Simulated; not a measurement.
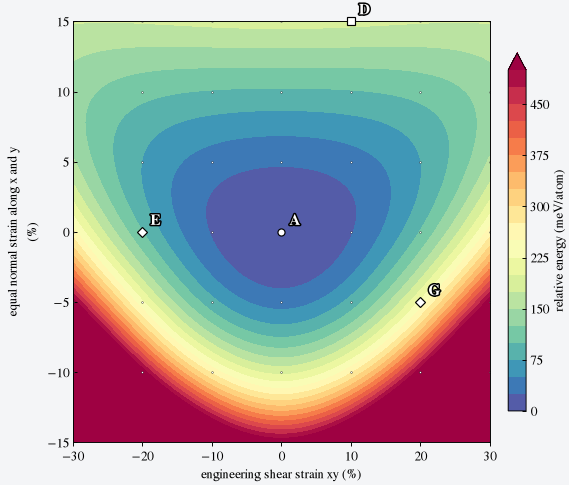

CaC₂ (I4/mmm, No. 139; 3 atoms in the cell). 
- The energy is mapped over two homogeneous strains (x along [1 0 0], y along [0 1 0], z along [0 0 1] of the conventional cell).
- Coordinates scanned: (1) engineering shear strain xy; (2) equal normal strain along x and y.
- Nothing is relaxed (fractional coordinates fixed).
- The scan uses a 7 × 7 grid; 28 points were computed and 21 follow by symmetry.
- Points are written as (first, second).
- All energies are given in meV/atom relative to the lowest grid point.
- The band gap closes in part of the range.
- Level of theory: DFT r2SCAN, scalar-relativistic, plane waves, PAW. Settings: cutoff 520 eV, k-mesh 10×10×10, gaussian smearing 0.05 eV, no spin polarisation.

Drawn: filled contours, dots at the grid points, one colour for all values above the top of the scale, lettered points. Between grid points the surface is interpolated.

What kind of point is each of A, G: minimum, saddle, maximum or slope?

A: minimum; G: on a slope. (In these two coordinates alone; a stationary point may lie a little off the grid point.)

Which space group has the cell at each letter?

A: I4/mmm; D: Fmmm; E: Fmmm; G: Fmmm.

Run time: the run behind this (3 atoms in its input) took 7.6 min (wall time) on one thread of Arm Neoverse V1. The command was `dft run input.yaml --threads 1 --pin off --max-ram 2048MiB --backend cpu --events-out ev --progress --plain --runs-dir out`. The host was shared, so the time is rough. The program was a development build.
